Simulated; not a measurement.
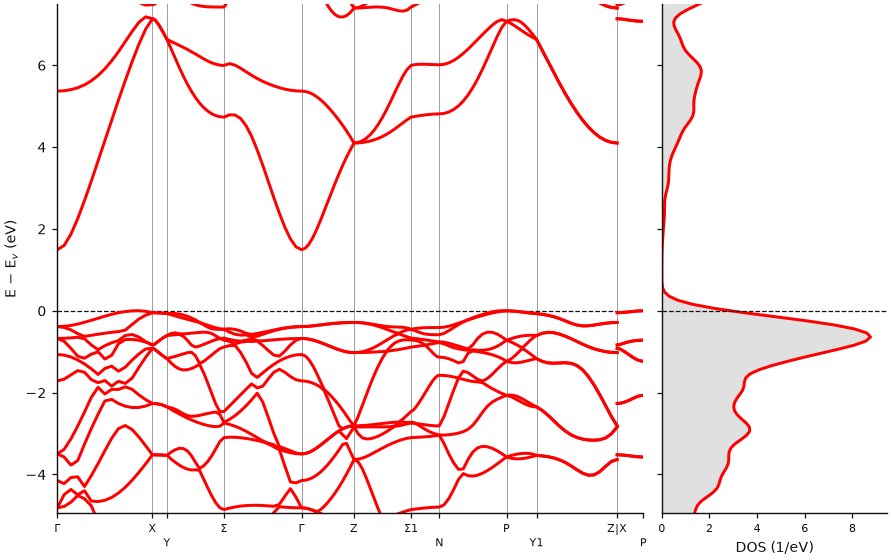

Band structure and density of states. Energies are counted from the top of the valence band. The DOS curve is built from the levels of the k mesh with Gaussians 0.55 eV wide, which also blur the band edges; ripples of that width can come from the mesh.

> Which of these calculations gave it?
A. CsCl-type YP, space group Pm-3m (No. 221), 2 atoms in the cell, relaxed with r2SCAN (cubic a = 3.476 Å); PBE
B. SnO2, space group I4_1/amd, 6 atoms in the primitive cell (a = 4.000 Å, c = 10.247 Å (tetragonal axes)); LDA
C. MgO2, space group Pa-3 (No. 205), 12 atoms in the cell (cubic a = 4.829 Å); RPBE
D. LiTaO3, space group R3c, 10 atoms in the primitive cell, relaxed with r2SCAN (a = 5.137 Å, c = 13.800 Å (hexagonal axes)); PBE

B. A semiconductor. The gap along this path is 1.49 eV and indirect, from the valence-band top at P to the conduction-band bottom at Γ; the smallest direct gap is 1.88 eV, at Γ. At X the top valence band lies only 0.05 eV lower. Two bands meet at the valence-band top at P: it is doubly degenerate (spin aside). The top valence band spans 0.6 eV and the lowest conduction band 5.6 eV. A body-centred tetragonal lattice: the path Γ–X–Y–Σ–Γ–Z–Σ1–N–P–Y1–Z|X–P runs through the special points of its Brillouin zone.

Level of theory: LDA, built-in PAW, no spin polarisation, no spin-orbit coupling, 9×9×9 k mesh, 420 eV cutoff.

The PAW data sets were made with another functional. LDA, GGA and most meta-GGA functionals understate gaps. The cell is at −4 GPa in this functional. The usual form of SnO2 is rutile. In reduced coordinates of the cell that was run, X is (−0.5, 0.5, 0), Y is (−0.5, 0.5, −0.076), Σ is (−0.288, 0.288, −0.288), Z is (0.5, 0.5, −0.5), Σ1 is (0.288, 0.712, −0.712), N is (0, 0.5, −0.5), P is (−0.25, 0.75, −0.25) and Y1 is (0.076, 0.924, −0.5).

Wall-clock times: PBE band structure (2 runs, 2 to 10 atoms), 4.2 to 10 s each on 2 threads; RPBE band structure (12 atoms), 19 s on 2 threads; LDA band structure (6 atoms), 23 s on one thread. They ran on various AMD EPYC, Arm Neoverse and Intel Xeon processors (where recorded). Launch command of the longest: `dft run input.yaml --threads 1 --pin off --max-ram 3584MiB --backend cpu --events-out ev --progress --plain --runs-dir out`. This isn't a like-for-like benchmark. Some hosts were shared, so the times are rough. The program was a development build.
